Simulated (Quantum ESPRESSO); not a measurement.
# Electronic-structure run, with input and output: GaN (part 2 of 2)

Continued. System: GaN (F-43m, 2 atoms in the cell). Method: Kohn-Sham DFT of a periodic cell, PBE, spin-orbit coupling, PseudoDojo 0.4 FR PBE standard, no spin polarisation (Quantum ESPRESSO 7.5); cutoff 1142.88 eV, 10×10×10 k-mesh, fermi-dirac of 0.05 eV. The structure derives from a Materials Project entry.

Geometry of the input (Å; fractional positions):
```
0.0000  2.2535  2.2535
2.2535  0.0000  2.2535
2.2535  2.2535  0.0000
Ga 0.0000  0.0000  0.0000
N  0.2500  0.2500  0.2500
```

What the program printed, continued:
```
    -4.9617  -4.9563  -3.1372  -3.1081  -3.0661  -3.0052  -2.7232  -2.7025
    -2.5791  -2.5618  -2.5233  -2.5090   8.1750   8.1852   9.9421   9.9458
    10.0466  10.0709  14.3853  14.3976  19.4175  19.4187  21.3392  21.3515
    21.6382  21.6401  24.9576  24.9737  29.1844  29.2150

          k = 0.2828 0.1414-0.1414 (  2001 PWs)   bands (ev):

    -4.7037  -4.6865  -3.1278  -3.0932  -2.9570  -2.8289  -2.6674  -2.6632
    -2.5383  -2.5318  -2.3649  -2.3039   6.4433   6.4482   9.6250   9.6299
     9.7155   9.7428  15.2074  15.2254  19.0206  19.0348  20.9857  20.9971
    21.7461  21.7472  25.3486  25.3719  28.3564  28.3762

          k = 0.3536 0.2121-0.2121 (  1997 PWs)   bands (ev):

    -4.5326  -4.5039  -3.1179  -3.0914  -2.8582  -2.7347  -2.6692  -2.6647
    -2.4992  -2.4919  -1.8492  -1.7746   4.8093   4.8105   9.3354   9.3642
     9.4426   9.4437  15.6642  15.6815  18.8372  18.8666  20.8116  20.8452
    21.5697  21.5721  26.2476  26.2885  28.3731  28.3874

          k =-0.2828-0.4243 0.4243 (  2006 PWs)   bands (ev):

    -4.4687  -4.4345  -3.1084  -3.0987  -2.8085  -2.7055  -2.6775  -2.6666
    -2.4759  -2.4756  -1.3389  -1.2737   3.7906   3.7954   9.0505   9.0733
     9.4345   9.4371  15.8333  15.8480  18.7176  18.7498  20.9266  20.9661
    21.3550  21.3598  26.8222  26.8681  29.2220  29.2660

          k =-0.2121-0.3536 0.3536 (  2006 PWs)   bands (ev):

    -4.4818  -4.4473  -3.1088  -3.0998  -2.8190  -2.7088  -2.6739  -2.6731
    -2.4852  -2.4740  -1.4647  -1.3921   4.0191   4.0239   8.9372   8.9557
     9.6060   9.6115  15.8442  15.8583  18.7778  18.8119  20.8734  20.9128
    21.3144  21.3197  27.0529  27.0939  28.8743  28.8831

          k =-0.1414-0.2828 0.2828 (  2004 PWs)   bands (ev):

    -4.5799  -4.5511  -3.1192  -3.0961  -2.8897  -2.7557  -2.6741  -2.6608
    -2.5126  -2.4958  -2.0584  -1.9585   5.3165   5.3173   9.0403   9.0573
     9.9044   9.9122  15.6274  15.6430  19.0125  19.0433  20.7449  20.7735
    21.4592  21.4623  27.0769  27.0807  27.1539  27.1761

          k =-0.0707-0.2121 0.2121 (  2003 PWs)   bands (ev):

    -4.7897  -4.7735  -3.1307  -3.1036  -3.0029  -2.8728  -2.6924  -2.6604
    -2.5429  -2.5338  -2.4888  -2.3852   7.0016   7.0082   9.3699   9.3894
    10.2330  10.2413  14.9964  15.0122  19.3592  19.3688  20.9403  20.9423
    21.5397  21.5403  26.1556  26.1714  27.0469  27.0804

          k = 0.0000-0.1414 0.1414 (  2015 PWs)   bands (ev):

    -5.0482  -5.0433  -3.1447  -3.1220  -3.0940  -3.0388  -2.7479  -2.7217
    -2.5680  -2.5606  -2.5599  -2.5181   8.5539   8.5674   9.9201   9.9413
    10.4642  10.4709  14.0147  14.0269  19.8911  19.9000  21.1472  21.1714
    21.3581  21.3625  26.5861  26.6033  27.1226  27.1425

          k = 0.2828-0.0000 0.0000 (  2001 PWs)   bands (ev):

    -4.8262  -4.8262  -3.1013  -3.1013  -2.9906  -2.9906  -2.6754  -2.6754
    -2.5745  -2.5745  -2.4759  -2.4759   7.9458   7.9458   9.5176   9.5176
     9.5461   9.5461  14.8660  14.8660  18.6040  18.6040  22.0127  22.0127
    22.1821  22.1821  23.1148  23.1148  31.3582  31.3582

          k = 0.3536 0.0707-0.0707 (  2011 PWs)   bands (ev):

    -4.6352  -4.6171  -3.0989  -3.0619  -2.9616  -2.8202  -2.6476  -2.6153
    -2.5894  -2.5272  -2.3156  -2.2625   6.8123   6.8236   9.0742   9.1133
     9.1596   9.1636  15.3959  15.4140  18.2026  18.2094  21.3409  21.3474
    22.4687  22.4687  23.6630  23.6800  31.1089  31.1201

          k = 0.4243 0.1414-0.1414 (  2009 PWs)   bands (ev):

    -4.4935  -4.4523  -3.0945  -3.0445  -2.9211  -2.7262  -2.6487  -2.6055
    -2.5437  -2.4982  -1.8476  -1.7525   5.4391   5.4433   8.4953   8.5383
     8.9488   8.9507  15.9049  15.9243  18.2459  18.2629  20.7027  20.7322
    22.4805  22.4817  24.7738  24.8171  30.8585  30.8655

          k =-0.2121-0.4950 0.4950 (  2008 PWs)   bands (ev):

    -4.4313  -4.3748  -3.0891  -3.0497  -2.8850  -2.6993  -2.6549  -2.6123
    -2.5109  -2.4802  -1.2745  -1.1814   4.3553   4.3617   7.9447   7.9813
     8.9621   8.9656  16.3520  16.3610  18.1674  18.1854  20.8480  20.8880
    22.2593  22.2613  25.6577  25.7393  30.8279  30.8350

          k =-0.1414-0.4243 0.4243 (  1993 PWs)   bands (ev):

    -4.4282  -4.3657  -3.0826  -3.0628  -2.8800  -2.6949  -2.6552  -2.6300
    -2.5011  -2.4810  -1.1543  -1.0540   4.1779   4.1889   7.6101   7.6397
     9.1924   9.1986  16.8240  16.8271  17.9513  17.9706  20.8197  20.8619
    22.0517  22.0545  26.7243  26.8355  29.1955  29.2080

          k =-0.0707-0.3536 0.3536 (  2004 PWs)   bands (ev):

    -4.4802  -4.4220  -3.0790  -3.0776  -2.9165  -2.7107  -2.6531  -2.6462
    -2.5079  -2.4999  -1.6296  -1.5016   5.0172   5.0228   7.6374   7.6645
     9.5711   9.5796  16.8649  16.8799  18.1923  18.2346  20.2685  20.3174
    21.9553  21.9581  27.2006  27.2081  27.8440  27.9516

          k = 0.0000-0.2828 0.2828 (  2013 PWs)   bands (ev):

    -4.6054  -4.5650  -3.0990  -3.0857  -2.9712  -2.7623  -2.6637  -2.6390
    -2.5256  -2.5249  -2.2000  -2.0422   6.1426   6.1475   8.2319   8.2602
     9.9720   9.9814  16.0809  16.1000  18.9541  19.0034  20.1002  20.1446
    21.8320  21.8337  26.0416  26.0556  27.9186  27.9932

          k = 0.4243 0.0000-0.0000 (  2008 PWs)   bands (ev):

    -4.5083  -4.5083  -3.0657  -3.0657  -2.8297  -2.8297  -2.6289  -2.6289
    -2.5210  -2.5210  -2.0892  -2.0892   6.4233   6.4233   8.6981   8.6981
     8.7360   8.7360  15.0983  15.0983  17.7113  17.7113  21.8097  21.8097
    23.0878  23.0878  23.2304  23.2304  32.5670  32.5670

          k = 0.4950 0.0707-0.0707 (  2013 PWs)   bands (ev):

    -4.4243  -4.3946  -3.0709  -3.0347  -2.8579  -2.7196  -2.6299  -2.5937
    -2.5266  -2.4829  -1.6773  -1.6172   5.5778   5.5842   8.1102   8.1483
     8.4516   8.4541  15.0739  15.0892  17.7710  17.7732  21.4139  21.4270
    23.4632  23.4662  23.9804  24.0074  32.8186  32.8896

          k =-0.1414-0.5657 0.5657 (  2018 PWs)   bands (ev):

    -4.3848  -4.3286  -3.0719  -3.0056  -2.8966  -2.6835  -2.6329  -2.5570
    -2.5432  -2.4683  -1.1443  -1.0629   4.8491   4.8499   7.2209   7.2680
     8.4353   8.4388  15.4855  15.4941  18.2141  18.2176  21.2781  21.3088
    23.3482  23.3503  24.4013  24.4688  32.4133  32.4265

          k =-0.0707-0.4950 0.4950 (  2015 PWs)   bands (ev):

    -4.3817  -4.3097  -3.0701  -2.9942  -2.9289  -2.6745  -2.6385  -2.5859
    -2.5256  -2.4729  -0.8793  -0.7860   4.6073   4.6187   6.5335   6.5738
     8.6729   8.6785  16.1213  16.1287  18.4487  18.4521  21.2146  21.2559
    22.9864  22.9871  24.8489  24.9489  30.2997  30.3116

          k =-0.0000-0.4243 0.4243 (  2011 PWs)   bands (ev):

    -4.4117  -4.3378  -3.0702  -3.0265  -2.9314  -2.6821  -2.6414  -2.6276
    -2.5121  -2.4889  -1.1249  -1.0122   4.8248   4.8368   6.5822   6.6151
     9.0970   9.1046  16.9688  16.9905  18.0946  18.0959  20.6024  20.6502
    22.5151  22.5168  26.3727  26.4913  28.3290  28.3425

          k = 0.5657-0.0000 0.0000 (  2020 PWs)   bands (ev):

    -4.3590  -4.3590  -3.0535  -3.0535  -2.7394  -2.7394  -2.6093  -2.6093
    -2.4724  -2.4724  -1.3372  -1.3372   5.0932   5.0932   8.0975   8.0975
     8.1398   8.1398  14.3400  14.3400  17.4186  17.4186  21.9931  21.9931
    24.0697  24.0697  24.1925  24.1925  32.6640  32.6640

          k =-0.0707-0.6364 0.6364 (  2018 PWs)   bands (ev):

    -4.3476  -4.3140  -3.0633  -3.0309  -2.7984  -2.6778  -2.6144  -2.5792
    -2.4878  -2.4505  -0.9881  -0.9428   4.6832   4.6842   7.5221   7.5574
     8.0440   8.0468  14.4594  14.4734  17.6093  17.6096  22.0803  22.0895
    24.1627  24.2032  24.3093  24.3201  32.6628  32.7418

          k = 0.0000-0.5657 0.5657 (  2018 PWs)   bands (ev):

    -4.3550  -4.2948  -3.0658  -2.9965  -2.8821  -2.6642  -2.6247  -2.5561
    -2.5268  -2.4559  -0.7933  -0.7205   4.6860   4.6910   6.6186   6.6660
     8.2466   8.2508  15.1826  15.1892  18.2372  18.2382  21.9291  21.9509
    23.7517  23.7800  24.0044  24.0657  32.1766  32.1912

          k =-0.7071 0.0000 0.0000 (  2044 PWs)   bands (ev):

    -4.3235  -4.3235  -3.0536  -3.0536  -2.7121  -2.7121  -2.5975  -2.5975
    -2.4522  -2.4522  -0.8991  -0.8991   4.4807   4.4807   7.8794   7.8794
     7.9229   7.9229  13.9746  13.9746  17.2878  17.2878  22.3070  22.3070
    24.4941  24.4941  24.6086  24.6086  32.3165  32.3165

          k = 0.2828 0.1414 0.0000 (  2001 PWs)   bands (ev):

    -4.7610  -4.7431  -3.1176  -3.0839  -3.0192  -2.8662  -2.6757  -2.6491
    -2.5806  -2.5391  -2.4567  -2.3754   7.2280   7.2403   9.1140   9.1406
     9.9047   9.9299  15.2013  15.2216  18.8856  18.8946  21.0041  21.0129
    21.9500  21.9932  24.5302  24.5727  28.9442  28.9639

          k = 0.3536 0.2121-0.0707 (  2005 PWs)   bands (ev):

    -4.5705  -4.5323  -3.1031  -3.0703  -2.9477  -2.7522  -2.6553  -2.6351
    -2.5366  -2.5135  -2.1084  -1.9832   5.8816   5.8864   8.4828   8.5107
     9.5911   9.6193  16.0167  16.0408  18.6020  18.6337  20.3590  20.3952
    22.1038  22.1347  25.2587  25.3248  29.1626  29.1971

          k =-0.2828-0.4243 0.5657 (  2011 PWs)   bands (ev):

    -4.4658  -4.4136  -3.0932  -3.0714  -2.8843  -2.7071  -2.6585  -2.6386
    -2.5013  -2.4915  -1.5079  -1.4052   4.5701   4.5757   8.1877   8.2191
     9.2532   9.2840  16.5299  16.5507  18.2178  18.2521  20.5093  20.5601
    22.0011  22.0133  26.3128  26.4098  29.3325  29.3731

          k =-0.2121-0.3536 0.4950 (  2010 PWs)   bands (ev):

    -4.4362  -4.3800  -3.0871  -3.0765  -2.8595  -2.6978  -2.6624  -2.6338
    -2.4895  -2.4828  -1.1730  -1.0817   3.9802   3.9894   8.1111   8.1457
     9.1059   9.1389  16.7159  16.7344  17.9779  18.0078  20.7788  20.8308
    21.9329  21.9402  26.8244  26.9550  29.3465  29.3714

          k = 0.4243 0.1414-0.0000 (  2010 PWs)   bands (ev):

    -4.5035  -4.4678  -3.0830  -3.0407  -2.9283  -2.7410  -2.6414  -2.5886
    -2.5687  -2.5013  -1.9842  -1.8897   6.0191   6.0287   8.2664   8.2984
     8.9041   8.9447  15.7113  15.7348  18.0444  18.0555  20.8015  20.8252
    22.9077  22.9923  24.0660  24.1665  31.3013  31.3355

          k =-0.2121-0.4950 0.6364 (  2013 PWs)   bands (ev):

    -4.4235  -4.3659  -3.0735  -3.0246  -2.9209  -2.6961  -2.6412  -2.5872
    -2.5368  -2.4841  -1.4292  -1.3307   5.1038   5.1080   7.5923   7.6330
     8.5581   8.6009  16.1955  16.2131  18.2406  18.2551  20.4607  20.5120
    22.9022  22.9631  24.9003  25.0013  31.0828  31.1426

          k =-0.1414-0.4243 0.5657 (  2005 PWs)   bands (ev):

    -4.3951  -4.3245  -3.0671  -3.0253  -2.9159  -2.6801  -2.6447  -2.5941
    -2.5143  -2.4821  -0.9903  -0.8954   4.4868   4.4974   7.1083   7.1486
     8.4865   8.5249  16.7174  16.7277  18.1800  18.1840  20.6983  20.7556
    22.6566  22.7022  25.4985  25.6203  29.9896  30.0151

          k =-0.0707-0.3536 0.4950 (  2002 PWs)   bands (ev):

    -4.4070  -4.3344  -3.0638  -3.0375  -2.9220  -2.6808  -2.6451  -2.6154
    -2.5031  -2.4944  -1.0861  -0.9812   4.6436   4.6551   6.9392   6.9729
     8.7529   8.7867  17.3275  17.3534  17.8024  17.8197  20.4264  20.4836
    22.5627  22.6006  26.1015  26.2354  28.9333  28.9651

          k = 0.0000-0.2828 0.4243 (  2009 PWs)   bands (ev):

    -4.4629  -4.4012  -3.0746  -3.0519  -2.9380  -2.7061  -2.6445  -2.6297
    -2.5175  -2.5024  -1.6036  -1.4776   5.2975   5.3021   7.3720   7.4029
     9.1999   9.2315  17.0357  17.0571  18.0849  18.1238  19.9593  20.0203
    22.4584  22.4954  25.8024  25.8979  29.2061  29.2808

          k =-0.1414-0.5657 0.7071 (  2016 PWs)   bands (ev):

    -4.3774  -4.3323  -3.0637  -3.0235  -2.8584  -2.6844  -2.6249  -2.5723
    -2.5213  -2.4646  -1.2343  -1.1669   5.0413   5.0448   7.6729   7.7139
     7.9785   8.0252  15.1166  15.1366  17.9021  17.9050  21.4405  21.4654
    23.4762  23.5689  24.4805  24.5711  32.7485  32.7706

          k =-0.0707-0.4950 0.6364 (  2011 PWs)   bands (ev):

    -4.3624  -4.2964  -3.0583  -2.9991  -2.9078  -2.6668  -2.6265  -2.5499
    -2.5372  -2.4642  -0.8472  -0.7691   4.7705   4.7754   6.8485   6.8957
     7.8932   7.9285  15.7079  15.7223  18.3897  18.3942  21.4320  21.4772
    22.8386  22.9136  24.9237  24.9919  31.4596  31.4830

          k = 0.0000-0.4243 0.5657 (  2007 PWs)   bands (ev):

    -4.3720  -4.2949  -3.0563  -2.9839  -2.9531  -2.6632  -2.6367  -2.5820
    -2.5196  -2.4787  -0.7901  -0.6994   4.7991   4.8091   6.3253   6.3683
     8.2208   8.2540  16.4668  16.4800  18.5654  18.5672  20.9989  21.0587
    22.6321  22.6972  25.2472  25.3479  29.8172  29.8253

          k =-0.7071 0.1414 0.0000 (  2014 PWs)   bands (ev):

    -4.3452  -4.2981  -3.0601  -3.0222  -2.8308  -2.6665  -2.6139  -2.5669
    -2.4995  -2.4492  -0.8305  -0.7745   4.6015   4.6047   7.5067   7.5572
     7.5750   7.5889  14.7907  14.8107  17.8357  17.8368  22.1457  22.1551
    23.3545  23.4338  24.8541  24.8550  32.8494  32.9457

          k =-0.1414-0.4243 0.7071 (  1994 PWs)   bands (ev):

    -4.3818  -4.3077  -3.0474  -3.0146  -2.9401  -2.6695  -2.6368  -2.5805
    -2.5209  -2.4832  -0.9693  -0.8764   4.8984   4.9064   6.8607   6.8989
     7.9636   8.0129  16.7255  16.7283  18.5266  18.5344  20.2843  20.3644
    22.7323  22.7961  25.4712  25.5683  29.9970  30.0320

          k =-0.0707-0.3536 0.6364 (  2002 PWs)   bands (ev):

    -4.3685  -4.2884  -3.0356  -3.0061  -2.9562  -2.6570  -2.6400  -2.5750
    -2.5109  -2.4883  -0.7549  -0.6671   4.8111   4.8202   6.6099   6.6544
     7.6657   7.7160  16.9275  16.9403  18.6666  18.6711  20.5581  20.6468
    22.2957  22.3518  25.7081  25.7905  29.6465  29.6516

          k =-0.7071 0.2828 0.0000 (  2002 PWs)   bands (ev):

    -4.3573  -4.2797  -3.0361  -2.9931  -2.9526  -2.6570  -2.6291  -2.5518
    -2.5281  -2.4748  -0.6888  -0.6089   4.8567   4.8615   6.9832   7.0065
     7.0498   7.0774  16.4397  16.4431  18.8041  18.8123  21.2820  21.4057
    21.7976  21.8178  25.6396  25.6409  30.4196  30.4209

     the Fermi energy is    11.5159 ev

!    total energy              =    -173.73531465 Ry
     estimated scf accuracy    <          3.6E-10 Ry
     smearing contrib. (-TS)   =      -0.00000000 Ry
     internal energy E=F+TS    =    -173.73531465 Ry

     The total energy is F=E-TS. E is the sum of the following terms:
     one-electron contribution =     -52.60540851 Ry
     hartree contribution      =      43.66646752 Ry
     xc contribution           =     -48.12205655 Ry
     ewald contribution        =    -116.67431711 Ry

     convergence has been achieved in  11 iterations

     Forces acting on atoms (cartesian axes, Ry/au):

     atom    1 type  1   force =     0.00000000   -0.00000000   -0.00000000
     atom    2 type  2   force =    -0.00000000   -0.00000000    0.00000000

     Total force =     0.000000     Total SCF correction =     0.000000

     Computing stress (Cartesian axis) and pressure

          total   stress  (Ry/bohr**3)                   (kbar)     P=       52.96
   0.00036001  -0.00000000  -0.00000000           52.96       -0.00       -0.00
  -0.00000000   0.00036001  -0.00000000           -0.00       52.96       -0.00
  -0.00000000   0.00000000   0.00036001           -0.00        0.00       52.96

=------------------------------------------------------------------------------=
   JOB DONE.
=------------------------------------------------------------------------------=
```

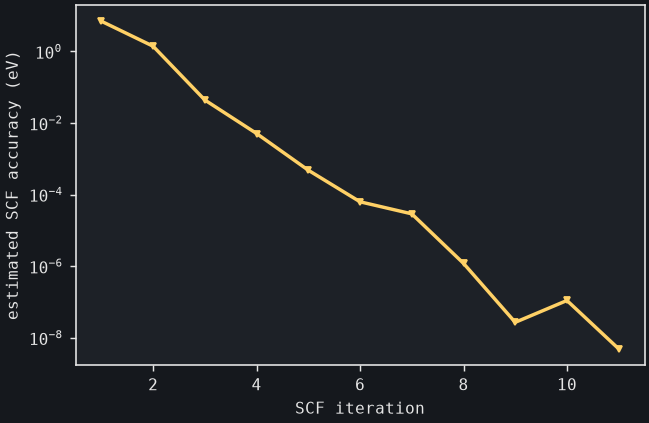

Fig. 1: Convergence of the self-consistent field: estimated SCF accuracy against the iteration. The field takes 11 iterations in all.

Results in brief:

- outcome: converged
- space group (tolerance 0.01 Å): F-43m (216)
- electrons treated: 18
- free energy: −2363.7894 eV
- Fermi energy: 11.516 eV
- gap on the k-point mesh: 1.75 eV
- gap on the band path: 1.75 eV
- pressure: 5.30 GPa
- largest force (length of the vector): under 0.001 eV/Å
- hardware: 1 thread of Arm Neoverse V1, 24 GiB of memory available, shared host
- wall time: 3.8 min
- peak memory: 0.16 GiB

Notes on the run: negative rho. The cell is under a pressure of 5.3 GPa at this level, so it is not at its volume of zero pressure.
